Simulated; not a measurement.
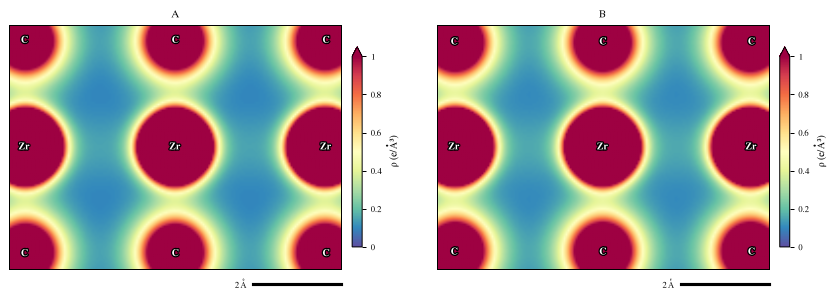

ZrC. The valence pseudo-density of two cells that differ in size, on the (101̄) plane of each (indices in the axes of the calculation cell), at one length scale and on one colour scale: A has 14.2 Å³ an atom and B 13.6.

Space group Fm-3m.

Theory: DFT PBEsol, scalar-relativistic, plane waves, PAW.

The larger cell:

```
Zr C
1.0
     0.00000    2.42072    2.42072
     2.42072    0.00000    2.42072
     2.42072    2.42072    0.00000
Zr C
1 1
Direct
  0.50000 0.50000 0.50000
  0.00000 0.00000 0.00000
```

The smaller cell: a = 3.374 Å, b = 3.374 Å, c = 3.374 Å, α = 60.00°, β = 60.00°, γ = 60.00°.

### What does the compression do to the bonding and the properties?

From the larger cell to the smaller, the shortest Zr–C contact goes from 2.42 to 2.39 Å, and the density at its midpoint from 0.4 to 0.42 e/Å³; the pressure goes from −21 to −13 GPa.

Cost: of two timed runs behind this (PBEsol single point; inputs of 2 atoms), the shorter needed 7 s of wall time and the longer 7.4 s, on one thread of Arm Neoverse N1. The hosts were shared, so the times are rough. The program was a development build.
